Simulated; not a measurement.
Crystal: Ir, the end point of a relaxation with the program, DFT, PBE, plane waves (420 eV) with PAW, scalar-relativistic; the starting structure was generated, so it need not be a known form of this composition.

Space group Pm-3n (No. 223). a = 4.946 Å, b = 4.946 Å, c = 4.946 Å, α = 90.00°, β = 90.00°, γ = 90.00°
```csv
atom,site,symmetry,x,y,z
Ir,2a,m-3.,0.0000,0.0000,0.0000
Ir,6c,-4m.2,0.2500,0.0000,0.5000
```

### What does its first Brillouin zone look like, and which path through it is standard?

It has a simple cubic lattice (cP; extended symbol cP2). The zone is a cube: 6 faces (6 with 4 edges), 12 edges, 8 vertices. Path: Γ–X–M–Γ–R–X | R–M.

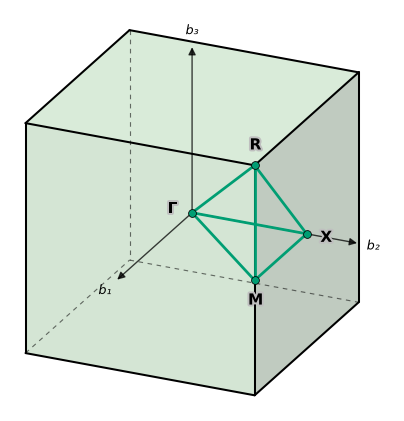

Labels and path follow the convention of Hinuma et al. (2017), as computed by seekpath; the arrows show the directions of the reciprocal primitive vectors b₁, b₂, b₃, in which coordinates are given; lengths include the factor 2π.

```
point   k₁   k₂   k₃  length of k (1/Å)
    Γ    0    0    0              0.000
    R  1/2  1/2  1/2              1.100
    M  1/2  1/2    0              0.898
    X    0  1/2    0              0.635
```

The PBE relaxation behind this (8 atoms in its input) took 32 s of wall time on 2 threads (processor not recorded). The program was a development build.
